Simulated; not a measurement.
Run report: AlN, geometry relaxation (part 2 of 3)

AlN (slab, 48 atoms in the cell); DFT PBE+D3(BJ), scalar-relativistic, plane waves, PAW, no spin polarisation; cutoff 420 eV, 3×2×1 k-mesh, Gaussian smearing of 0.05 eV. The structure derives from an entry of the Crystallography Open Database. The input holds or restrains some coordinates. It belongs to a series of runs on one base structure; here: clean slab, lower planes held.

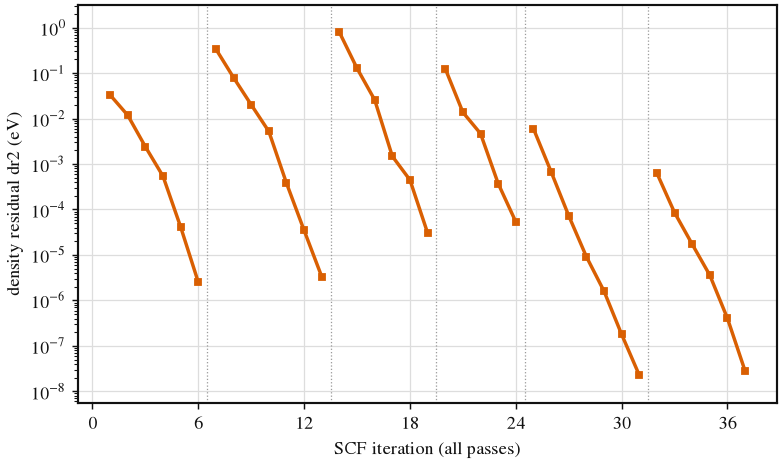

Convergence of the self-consistent field: density residual dr2 against the SCF iteration. The dotted lines part the SCF passes of the relaxation: geometry steps, rejected trials and re-solves on a re-selected basis. The 6 passes take 5 to 7 iterations each, 37 in all.

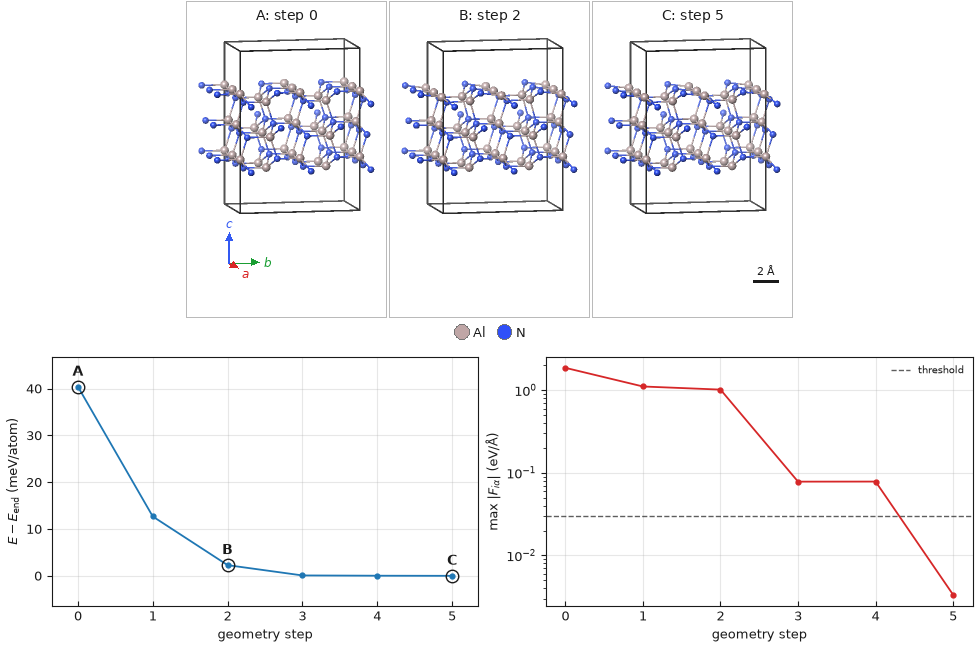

Frames of the restrained relaxation (ball-and-stick view of the cell of the calculation, with the vacuum cut short (origin shifted), with bonded neighbours outside it, seen slightly off an axis) above the curves, on which the letters mark them (the first geometry is step 0 here and step 1 in the log).

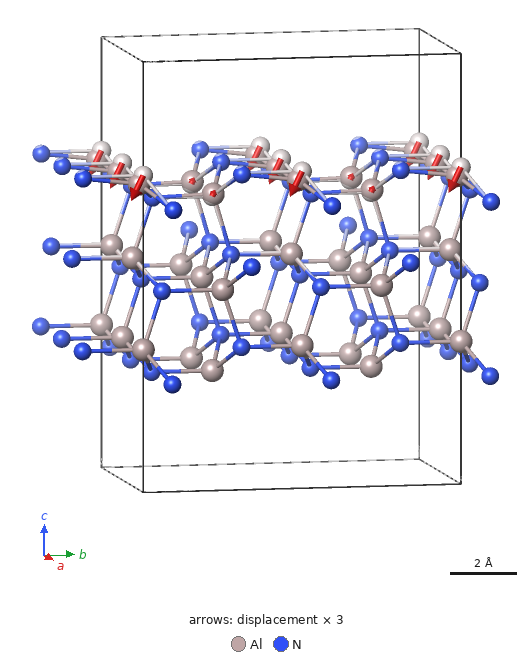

Start (faint) and end (solid) with the displacements as red arrows, magnified 3 times (ball-and-stick view of the cell of the calculation, with the vacuum cut short (origin shifted), with bonded neighbours outside it, seen slightly off an axis). The energy falls by 40.4 meV per atom in 5 geometry steps. The largest force component left free by the constraints goes from 1.9 to 0.0033 eV/Å. The largest moves, 0.29 Å, are those of Al41, Al42, Al43 and Al44. Largest moves by element: Al 0.29 Å, N 0.05 Å. The lattice vectors keep their values. Among the contacts that change: Al41–N45 1.901 → 1.770 Å, N29–Al33 1.889 → 1.969 Å, Al25–N37 1.889 → 1.949 Å, Al33–N45 1.889 → 1.834 Å. Among the angles that change: Al25–N37–Al41 110.8° → 101.3°, N37–Al43–N47 108.1° → 116.4°, N46–Al34–N48 110.8° → 116.0°. (Atoms are counted from 1 in the order of the input.)

```
WARN: The output density's exchange-correlation potential varies sharply where the density is thin. Do not read a vacuum level from v_tot or v_xc, or from such a field of the output density. On a cell that repeats whose density bears no net charge and no dipole along the vacuum's axis use v_es (v_loc + v_h of the components); under efield.dipole_correction with no amplitude use v_es + v_field, which holds any external_charges[].barrier, or the levels of the report's work_function block, which leave it out; under a non-zero efield.amplitude the vacuum is tilted and has no level; on a cell that repeats and bears such a dipole with no correction it is tilted too, and efield.dipole_correction with no amplitude gives each side of its ramp a level where efield: is served; in a cell that repeats whose density bears a net charge (total_charge, or a fill off its count) it is curved and has none; of a slab under crystal.periodic whose density bears no net charge use v_es, which has a level on each side, short of where the two are joined; of another it falls or rises all the way out and has none; of a slab beside external_charges read slab_vacuum_level instead, which it has where they leave it neutral. The grid or the basis barely resolves most such structure, and the values can differ between equally converged runs; as a rule a tighter scf.convergence.dr2_threshold does not remove it. Where the density itself ripples (under the LDA too) a higher basis.ecutwfc lessens it. The files hold the spikes' plane waves up to the density's cutoff. Files: v_tot_of_output_density and the like, and their columns of v_z.tsv (output.write_potential); v_xc_of_output_density and the like, and their columns of v_comp_z.tsv (output.write_potential_components). Measured: with its Gaussian average of σ = 0.25 Å subtracted twice, the exchange-correlation potential is over 0.1 eV at 96 of the grid points where the equally averaged density (valence and model cores) is under 1e-3 e/Å³, and 0.215 eV at the most among them, at an averaged density of 6.1e-7 e/Å³. The input density's (outcome.potential() and, of a run that writes arrays, v_tot and v_xc) is over 0.1 eV, so measured, at 86 points of its own thin density, 0.197 eV at the most. See output.write_potential in the manual, Limitations
SCF converged after 6 iterations
Free energy (F): -22173.016762 eV
Harris-Foulkes:  -22173.016762 eV  (|F-HF|=1.14e-8)
Internal energy: -22173.016762 eV  (E = F + TS)
E sigma→0 (E₀):  -22173.016762 eV
Fermi energy:    0.284145 eV
Dipole field:    D = -0.017207 V/Å  (p = -0.131216 e·Å, saw-weighted, corrected)
Work function:   Φ+ = 4.5850 eV   Φ− = 4.2015 eV
Levels:          The Fermi level and band energies are counted from a zero that moves with the ramp; work functions are not
--- Per-component energies (eV) ---
  E_band       = -1152.730265
  E_kinetic    = 3788.244774
  E_local      = -89504.628667  (includes V_loc(G=0)·N_el)
  E_nonlocal   = 1335.433338
  E_hartree    = 43176.082394
  E_xc         = -2427.674775
  E_vxc        = -2568.417607  (∫ρ·V_xc dr)
  E_paw        = -14281.169510  (= ΣΔE_a)
  E_vpaw       = -555.466211  (= ΣTr[D̂ρ^β])
  E_aug_tail   = 0.002299  (compensation charges beyond the density's cutoff)
  E_efield     = 0.001129  (sawtooth field / dipole correction)
  E_vefield    = -0.071992  (∫n·V_field dr)
  E_ewald      = 35750.350594
  E_disp       = -9.658339  (pairwise vdW)
  E_smearing   = -0.000000  (= −TS)
  E_closure    = -0.000000  (closes the sum)
  Σ components = -22173.016762   (vs F -22173.016762, Δ=0.00e0)
--- Forces (eV/Å), atoms counted from 1 ---
  atom   1  Al    -0.00000000    -1.81051859     1.87872140
  atom   2  Al    -0.00000000    -1.81051859     1.87872140
  atom   3  Al    -0.00000000    -1.81051859     1.87872140
  atom   4  Al    -0.00000000    -1.81051859     1.87872140
  atom   5  N      0.00000000     0.79979466     0.35103719
  atom   6  N     -0.00000000     0.79979466     0.35103719
  atom   7  N      0.00000000     0.79979466     0.35103719
  atom   8  N      0.00000000     0.79979466     0.35103719
  atom   9  Al     0.00000000     1.01526394    -1.72075114
  atom  10  Al    -0.00000000     1.01526394    -1.72075114
  atom  11  Al     0.00000000     1.01526394    -1.72075114
  atom  12  Al     0.00000000     1.01526394    -1.72075114
  atom  13  N      0.00000000     0.31966873    -1.31439602
  atom  14  N      0.00000000     0.31966873    -1.31439602
  atom  15  N      0.00000000     0.31966873    -1.31439602
  atom  16  N      0.00000000     0.31966873    -1.31439602
  atom  17  Al    -0.00000000    -0.31989653     0.36082818
  atom  18  Al    -0.00000000    -0.31989653     0.36082818
  atom  19  Al     0.00000000    -0.31989653     0.36082818
  atom  20  Al     0.00000000    -0.31989653     0.36082818
  atom  21  N      0.00000000    -0.00477278     0.44958772
  atom  22  N      0.00000000    -0.00477278     0.44958772
  atom  23  N     -0.00000000    -0.00477278     0.44958772
  atom  24  N     -0.00000000    -0.00477278     0.44958772
  atom  25  Al    -0.00000000     0.00011032     0.00334152
  atom  26  Al     0.00000000     0.00011032     0.00334152
  atom  27  Al    -0.00000000     0.00011032     0.00334152
  atom  28  Al    -0.00000000     0.00011032     0.00334152
  atom  29  N      0.00000000     0.00112976    -0.00269636
  atom  30  N      0.00000000     0.00112976    -0.00269636
  atom  31  N      0.00000000     0.00112976    -0.00269636
  atom  32  N      0.00000000     0.00112976    -0.00269636
  atom  33  Al    -0.00000000    -0.00251589    -0.00083412
  atom  34  Al     0.00000000    -0.00251589    -0.00083412
  atom  35  Al     0.00000000    -0.00251589    -0.00083412
  atom  36  Al     0.00000000    -0.00251589    -0.00083412
  atom  37  N     -0.00000000    -0.00089360    -0.00061116
  atom  38  N     -0.00000000    -0.00089360    -0.00061116
  atom  39  N      0.00000000    -0.00089360    -0.00061116
  atom  40  N      0.00000000    -0.00089360    -0.00061116
  atom  41  Al     0.00000000    -0.00056617    -0.00086696
  atom  42  Al     0.00000000    -0.00056617    -0.00086696
  atom  43  Al    -0.00000000    -0.00056617    -0.00086696
  atom  44  Al    -0.00000000    -0.00056617    -0.00086696
  atom  45  N      0.00000000     0.00325735    -0.00332782
  atom  46  N      0.00000000     0.00325735    -0.00332782
  atom  47  N      0.00000000     0.00325735    -0.00332782
  atom  48  N      0.00000000     0.00325735    -0.00332782
  max |Σ_I F_I| component: 2.45e-4 eV/Å
--- Band table (eV) ---
  k-point 0: bands = ["-16.0835", "-15.4306", "-15.4268", "-15.2878", "-14.6552", "-14.6143", "-14.5870", "-14.5698", "-14.5107", "-14.4316", "-14.3234", "-14.0119", "-13.8871", "-13.7796", "-13.7699", "-13.6239", "-13.4709", "-13.1408", "-13.0833", "-12.9267", "-12.8706", "-12.7199", "-12.4631", "-12.3957", "-6.7937", "-6.6537", "-6.5084", "-6.3997", "-6.3639", "-6.3059", "-6.1935", "-6.1739", "-6.1290", "-6.0651", "-5.8865", "-5.8459", "-5.5369", "-5.4101", "-5.4053", "-4.9302", "-4.8338", "-4.7954", "-4.6948", "-4.6751", "-4.6249", "-4.5545", "-4.2500", "-4.1981", "-4.0652", "-4.0464", "-4.0234", "-3.8313", "-3.7823", "-3.5820", "-3.1960", "-2.9983", "-2.9798", "-2.9475", "-2.9259", "-2.9191", "-2.8863", "-2.7912", "-2.7271", "-2.6819", "-2.6488", "-2.6199", "-2.6134", "-2.4166", "-2.3677", "-2.2534", "-2.2437", "-2.2248", "-2.1988", "-2.1980", "-2.1662", "-2.1013", "-2.0365", "-2.0017", "-1.9949", "-1.8798", "-1.7606", "-1.7466", "-1.6182", "-1.2866", "-1.2532", "-1.0792", "-1.0041", "-0.9712", "-0.9547", "-0.8487", "-0.7772", "-0.7699", "-0.6974", "-0.6407", "-0.5079", "-0.4632", "1.0315", "1.3111", "2.1983", "2.4819", "2.4901", "2.6653", "3.2853", "3.4329", "4.2473", "4.3158", "4.5441", "4.5655", "4.5893", "4.7360", "4.8128", "4.8548", "4.8912", "4.8967", "4.9495", "4.9640", "5.1382", "5.1742", "5.2773", "5.4878", "5.5542", "5.5615", "5.5705", "5.6187", "5.6940", "5.7468", "5.9713", "6.0474", "6.1124", "6.1722", "6.1942", "6.3097", "6.5998", "6.6215", "6.6677", "6.8831", "7.1126", "7.1335", "7.1799", "7.1948", "7.2813", "7.3197", "7.3755", "7.7845"]
  k-point 1: bands = ["-15.8716", "-15.8716", "-15.2976", "-15.2976", "-14.5410", "-14.5410", "-14.5323", "-14.5323", "-14.4831", "-14.4831", "-14.2259", "-14.2259", "-13.8672", "-13.8672", "-13.6870", "-13.6870", "-13.3209", "-13.3209", "-12.8992", "-12.8992", "-12.8874", "-12.8874", "-12.4301", "-12.4301", "-6.5156", "-6.5156", "-6.4254", "-6.4254", "-6.3671", "-6.3671", "-6.0327", "-6.0327", "-6.0111", "-6.0111", "-5.9748", "-5.9748", "-5.5959", "-5.5959", "-5.4362", "-5.4362", "-5.2721", "-5.2721", "-5.0821", "-5.0821", "-3.9878", "-3.9878", "-3.8417", "-3.8417", "-3.8047", "-3.8047", "-3.6173", "-3.6173", "-3.5522", "-3.5522", "-3.5074", "-3.5074", "-3.4740", "-3.4740", "-3.0781", "-3.0781", "-2.7153", "-2.7153", "-2.6233", "-2.6233", "-2.5343", "-2.5343", "-2.3249", "-2.3249", "-2.2704", "-2.2704", "-2.2532", "-2.2532", "-2.1971", "-2.1971", "-2.1077", "-2.1077", "-2.0884", "-2.0884", "-1.8107", "-1.8107", "-1.7958", "-1.7958", "-1.6812", "-1.6812", "-1.1654", "-1.1654", "-1.0658", "-1.0658", "-0.8511", "-0.8511", "-0.7705", "-0.7705", "-0.6000", "-0.6000", "-0.5820", "-0.5820", "1.3377", "1.3377", "2.3179", "2.3179", "2.5092", "2.5092", "3.1791", "3.1791", "4.2909", "4.2909", "4.4621", "4.4621", "4.6550", "4.6550", "4.7538", "4.7538", "4.8984", "4.8984", "4.9835", "4.9835", "5.1030", "5.1030", "5.1866", "5.1866", "5.6001", "5.6001", "5.8027", "5.8027", "5.8920", "5.8920", "5.9275", "5.9275", "5.9650", "5.9650", "6.3728", "6.3728", "6.6791", "6.6791", "7.0189", "7.0189", "7.0607", "7.0607", "7.3895", "7.3895", "7.4449", "7.4449", "7.7389", "7.7389"]
  k-point 2: bands = ["-15.8378", "-15.2283", "-15.2236", "-15.2005", "-15.0890", "-14.7546", "-14.7451", "-14.6187", "-14.4982", "-14.3992", "-14.3420", "-14.1680", "-14.0127", "-13.9700", "-13.7722", "-13.5931", "-13.3279", "-13.0611", "-13.0259", "-12.9501", "-12.9271", "-12.6452", "-12.5845", "-12.5127", "-6.4903", "-6.0652", "-6.0263", "-6.0154", "-5.9820", "-5.9170", "-5.9010", "-5.8627", "-5.8488", "-5.6542", "-5.5899", "-5.5708", "-5.3788", "-5.1788", "-5.1551", "-5.0594", "-4.9544", "-4.8874", "-4.8277", "-4.8073", "-4.5278", "-4.4694", "-4.4192", "-4.4186", "-4.3188", "-4.1848", "-4.1455", "-4.0461", "-4.0211", "-3.7050", "-3.6840", "-3.6500", "-3.6436", "-3.5432", "-3.4707", "-3.2331", "-2.9449", "-2.9108", "-2.9008", "-2.8621", "-2.7792", "-2.6905", "-2.4914", "-2.4872", "-2.4306", "-2.3632", "-2.2849", "-2.2619", "-2.1863", "-2.1304", "-2.1026", "-2.0698", "-1.9799", "-1.9504", "-1.8559", "-1.8482", "-1.8259", "-1.8117", "-1.7782", "-1.7281", "-1.7245", "-1.4363", "-1.3718", "-1.2995", "-0.8880", "-0.8761", "-0.8366", "-0.7821", "-0.7254", "-0.6264", "-0.6238", "-0.4959", "1.4626", "1.5370", "2.0668", "2.0889", "2.6192", "2.9054", "3.2666", "3.2793", "4.4076", "4.6456", "4.7268", "4.7533", "4.9189", "5.0264", "5.2088", "5.2513", "5.2599", "5.3202", "5.3782", "5.3903", "5.5893", "5.6399", "5.7613", "5.8960", "5.9250", "5.9500", "6.0071", "6.0219", "6.1243", "6.1760", "6.2422", "6.3557", "6.4651", "6.5147", "6.5915", "6.6830", "6.8281", "6.8589", "6.9395", "6.9811", "7.0863", "7.1712", "7.1929", "7.3104", "7.4311", "7.4622", "7.4912", "7.5239"]
```

A run of the PBE+D3(BJ) relaxation behind this (48 atoms in its input) took 82 s of wall time on 4 threads of Intel Xeon 6975P-C (Granite Rapids), with a peak memory of 3 GiB. Launch command: `dft run input.yaml --threads 4 --pin off --max-ram 10240MiB --backend cpu --events-out ev --progress --plain --runs-dir out`. The host was shared with other jobs. The program was a development build.
